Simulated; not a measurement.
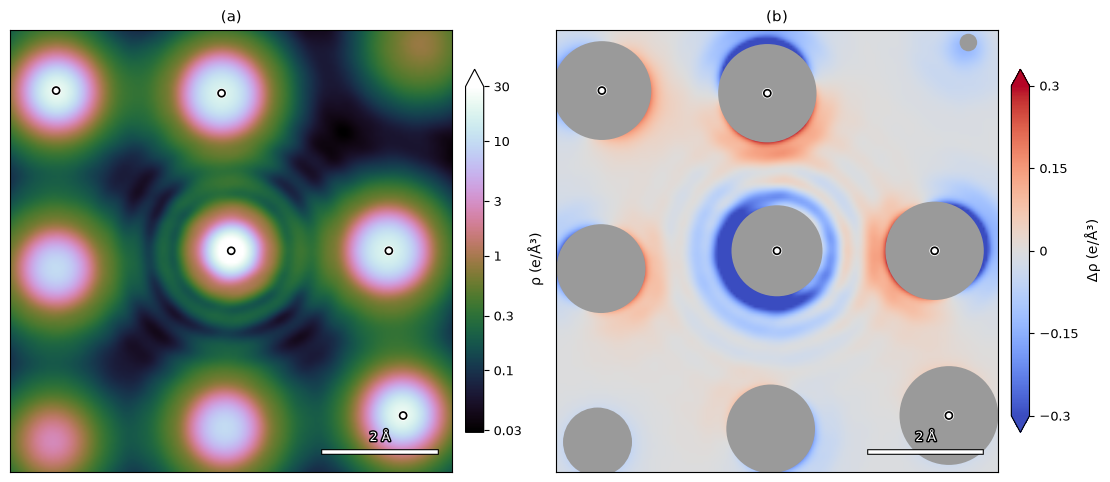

A point defect in GeSb2Te4, in a 56-site supercell (relaxed): (a) valence pseudo-density and (b) its difference from the perfect crystal, on a plane through the defect site (centre) and two of its neighbours; periodic copies of the defect may show near the edges. Circles mark nuclei; grey discs cover the cores in (b).

Host space group R3m; k mesh 2×1×1, Gaussian smearing of 0.05 eV; spin-polarised. The host cell comes from a database of computed structures, not from a measurement. Periodic copies of the defect are only 8.6 Å apart, so its states may overlap. The defect started at one place with small seeded moments; other sites and spin states weren't tried.

Computed with DFT PBE, scalar-relativistic, plane waves, PAW.

### Which defect is it: Ga on an antimony site, interstitial Li or an antimony vacancy?

Ga on an antimony site: the site holds an atom whose density differs from that of its host twins. Counted by group (filled d shells left out), the cell holds 2 valence electrons fewer than the perfect one, and no moment.

Run times: 4.8 min (neutral defect) and 49 s (perfect supercell), on 8 threads of Intel(R) Xeon(R) Processor @ 2.50GHz (Skylake/Cascade Lake), on a shared host.
